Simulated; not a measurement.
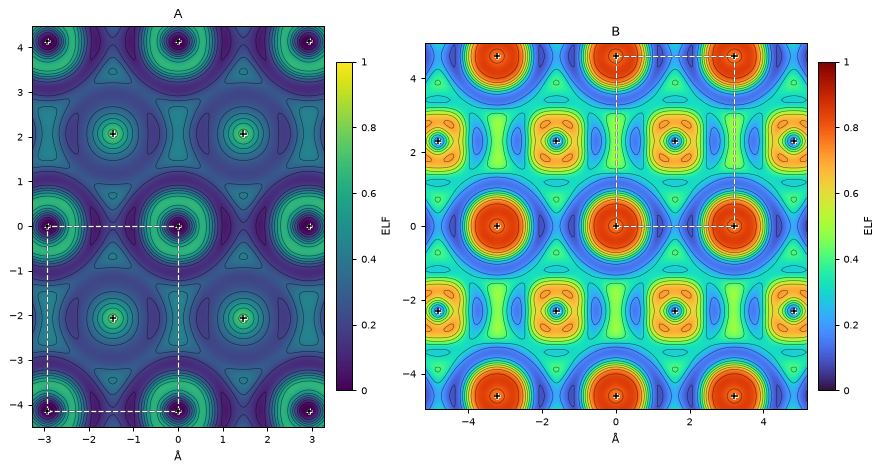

The ELF of 2 systems, each on a plane through atoms (crosses mark nuclei in the plane).

Theory: DFT r2SCAN, scalar-relativistic, plane waves, PAW.

System 1: TiNi, the (101) plane of the conventional cell. Space group Pm-3m; computed pressure about 12 GPa in this cell; computed without spin polarisation.

System 2: HfRu, the (011̄) plane of the conventional cell. Space group P4/mmm; changed on purpose from its base cell (uniaxial strain along c, a, b and atoms relaxed: +2.0 %); computed pressure about −2 GPa in this cell; computed without spin polarisation.

```
CELL_PARAMETERS angstrom
3.21692 0.00000 0.00000
0.00000 3.21692 0.00000
0.00000 0.00000 3.29546
ATOMIC_POSITIONS crystal
Hf 0.00000 0.00000 0.00000
Ru 0.50000 0.50000 0.50000
```

Which map belongs to which system?

Answer. Panel A is system 1, TiNi: the plane holds Ti and Ni. Ti–Ni (2.54 Å): the ELF is about 0.25 at the midpoint (no shared electron pair shows on this line). Panel B is system 2, HfRu: the plane holds Hf and Ru. Hf–Ru (2.81 Å): the ELF is about 0.25 at the midpoint (no localised pair shows between them).

Run times: of two timed runs behind this (inputs of 2 atoms), the shorter took 26 s of wall time and the longer 2.8 min, on one thread of Arm Neoverse V2. Among them: r2SCAN cell relaxation, 2.8 min. The hosts were shared with other jobs. The program was a development build.
